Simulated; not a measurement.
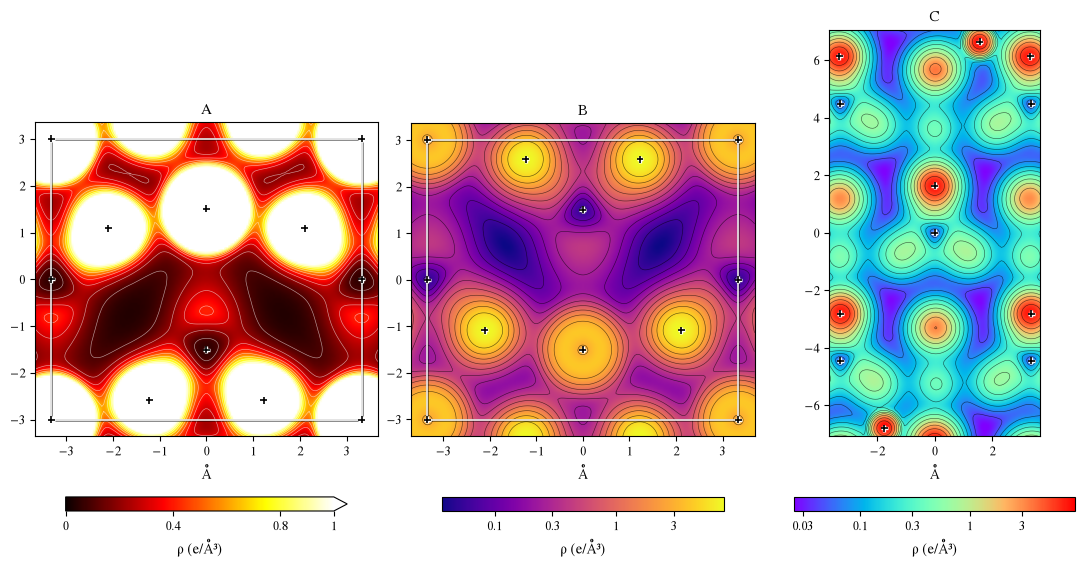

The valence electron density of 3 systems, each on a plane through atoms (crosses mark nuclei in the plane).

These are results of DFT PBE, scalar-relativistic, plane waves, PAW, not measurements.

System 1: LiHf$_{6}$Si$_{6}$O$_{24}$ (cell charge +1, with a compensating background) (cell with a defect), the (101) plane of the calculation cell. 

```yaml
crystal:
  lattice:
    - [-6.64491, 0.00000, 0.00000]
    - [0.00000, -6.64491, 0.00000]
    - [3.32245, 3.32245, 9.02242]
  atoms:
    - { symbol: Hf, position: [0.66590, 0.66280, 0.33524] }
    - { symbol: Hf, position: [0.01366, 0.00761, 0.99819] }
    - { symbol: Hf, position: [0.33181, 0.32276, 0.66119] }
    - { symbol: Hf, position: [0.74996, 0.24394, 0.49822] }
    - { symbol: Hf, position: [0.08758, 0.57477, 0.17016] }
    - { symbol: Hf, position: [0.40897, 0.90954, 0.82629] }
    - { symbol: Si, position: [0.24666, 0.74054, 0.49822] }
    - { symbol: Si, position: [0.58633, 0.08027, 0.16675] }
    - { symbol: Si, position: [0.91773, 0.41177, 0.82969] }
    - { symbol: Si, position: [0.82901, 0.82731, 0.66533] }
    - { symbol: Si, position: [0.16618, 0.15577, 0.33109] }
    - { symbol: Si, position: [0.48598, 0.47986, 0.99821] }
    - { symbol: O, position: [0.10878, 0.28216, 0.21120] }
    - { symbol: O, position: [0.44445, 0.61770, 0.88421] }
    - { symbol: O, position: [0.77045, 0.95125, 0.54462] }
    - { symbol: O, position: [0.00280, 0.67932, 0.37608] }
    - { symbol: O, position: [0.34327, 0.01997, 0.04365] }
    - { symbol: O, position: [0.67155, 0.35053, 0.71238] }
    - { symbol: O, position: [0.37235, 0.68136, 0.37889] }
    - { symbol: O, position: [0.71234, 0.01433, 0.04586] }
    - { symbol: O, position: [0.04226, 0.35293, 0.71060] }
    - { symbol: O, position: [0.77076, 0.58284, 0.54506] }
    - { symbol: O, position: [0.10398, 0.91227, 0.20862] }
    - { symbol: O, position: [0.43010, 0.24209, 0.87461] }
    - { symbol: O, position: [0.41086, 0.21787, 0.45178] }
    - { symbol: O, position: [0.73780, 0.55222, 0.11232] }
    - { symbol: O, position: [0.07528, 0.88974, 0.78523] }
    - { symbol: O, position: [0.30763, 0.61886, 0.62038] }
    - { symbol: O, position: [0.64245, 0.95133, 0.28401] }
    - { symbol: O, position: [0.98055, 0.29179, 0.95278] }
    - { symbol: O, position: [0.30677, 0.98560, 0.61753] }
    - { symbol: O, position: [0.64659, 0.32384, 0.28588] }
    - { symbol: O, position: [0.97257, 0.65865, 0.95058] }
    - { symbol: O, position: [0.70796, 0.88768, 0.78779] }
    - { symbol: O, position: [0.04205, 0.21787, 0.45141] }
    - { symbol: O, position: [0.37174, 0.54760, 0.12178] }
    - { symbol: Li, position: [0.73278, 0.72678, 0.99850] }
```

System 2: ZrSiO$_{4}$, the (100) plane of the conventional cell. Space group I4₁/amd; a cell that goes back to a database of computed crystals (as listed there, or changed since), not necessarily the ambient phase.

System 3: HfSiO$_{4}$, the (010) plane of the conventional cell. Space group I4₁/amd; a cell that goes back to a database of computed crystals (as listed there, or changed since), not necessarily the ambient phase.

Which map belongs to which system?

Answer. Panel A is system 3, HfSiO$_{4}$: the plane holds Hf, Si and O. Si–O (1.64 Å): the density is about 1.2 e/Å³ at the midpoint. Panel B is system 2, ZrSiO$_{4}$: the plane holds Zr, Si and O. Si–O (1.64 Å): ρ at the midpoint is about 1.2 e/Å³. Panel C is system 1, LiHf$_{6}$Si$_{6}$O$_{24}$: the plane holds Si, O and Li. Si–O (1.64 Å): ρ at the midpoint is about 1.2 e/Å³.

Wall time of the runs: PBE cell relaxation (2 runs, 12 atoms), 14 to 21 s each; PBE relaxation (37 atoms), 63 s. They ran on 8 threads of Arm Neoverse V1 or Arm Neoverse V2. Launch command: `dft run input.yaml --threads 8 --pin off --max-ram 16384MiB --backend cpu --events-out ev --progress --plain --runs-dir out`. Each time covers all that its run computed. The hosts were shared, and the program was a development build.
